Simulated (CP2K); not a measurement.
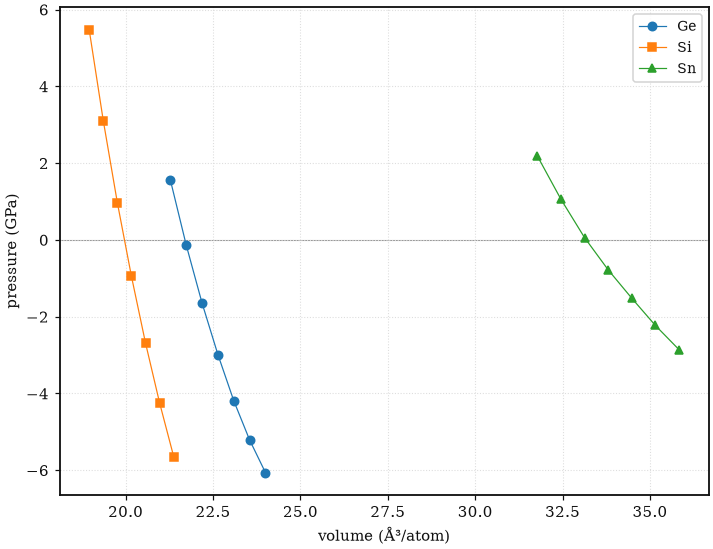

The picture above shows the pressure against volume, with one curve for each element, for Ge, Si and Sn (all in space group Fd-3m (No. 227)).

Computed with CP2K 2026.2: DFT in Gaussian orbitals with a plane-wave density, no spin polarisation; energies at scaled volumes of the given cell, shape and fractions fixed, counted from the fit's minimum, third-order Birch-Murnaghan fit. Level: r2SCAN.

- occupations: Fermi–Dirac
- potentials: GTH SCAN with UZH TZVP basis
- density cutoff: 9184 eV

Settings that differ: Ge: k mesh 8×8×8, smearing width 0.0259 eV; Si: k mesh 8×8×8, smearing width 0.1 eV; Sn: k mesh 7×7×7, smearing width 0.01 eV.

Order the curves by fitted equilibrium volume, smallest first.

Answer. Si 19.960, Ge 21.693, Sn 33.188 Å³/atom.

Order the curves by fitted bulk modulus, smallest first.

Answer. Sn 44.4, Ge 78.6, Si 95.2 GPa.

Cost: 3 timed runs behind this (r2SCAN equation of state; inputs of 2 atoms) took 2.9 to 7.1 min of wall time each, on one thread of Arm Neoverse V1 or Arm Neoverse V2. The hosts were shared with other jobs, which can slow a run.
